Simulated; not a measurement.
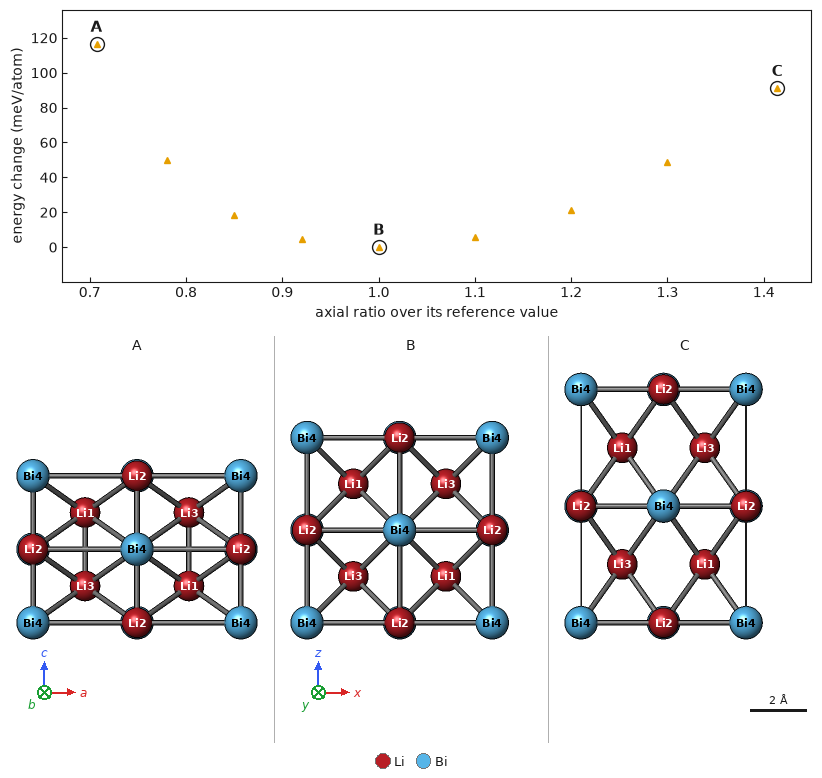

Crystalline Li3Bi (Fm-3m): the ratio of the cell's length along z to its lengths across, counted as 1 for the reference, is changed at fixed volume (a tetragonal or Bain path), with the atoms kept at their fractional coordinates. x, y and z are the Cartesian axes of the input. The lettered frames are marked on the plot. The picture is a ball-and-stick view of the conventional cell (4 times the calculation's cell), seen along the b axis. Lengths and directions refer to the drawn axes.

Method: DFT LDA, scalar-relativistic, plane waves, PAW. Set-up: plane-wave cutoff 420 eV; k-point mesh 10 × 10 × 10; occupations gaussian; smearing width 0.05 eV; no spin polarisation. Energies (free energies at the smearing named) are counted from the cell as listed in its source, which wasn't relaxed.

### Read off the main features of the energy profile.

The lowest computed point lies at the relative ratio 1.00 (0.0 meV/atom). The unrelaxed reference is under a pressure of −2.0 GPa. The distortion takes the space group from Fm-3m to I4/mmm. At the relative ratio 1.414 the cell of the drawing goes a 6.691 → 5.961 Å, b 6.691 → 5.961 Å, c 6.691 → 8.429 Å. The band gap on the mesh, 0.44 eV in the reference, closes at 1.30, 1.414.

Run times: 9 of the runs behind this (LDA single point; inputs of 4 atoms) took 3.7 to 7.6 s of wall time each (median 7.1 s), on one thread (processor not recorded). Launch command: `dft run input.yaml --threads 1 --pin off --max-ram 1228MiB --backend cpu --events-out ev --progress --plain --runs-dir out`. The program was a development build.
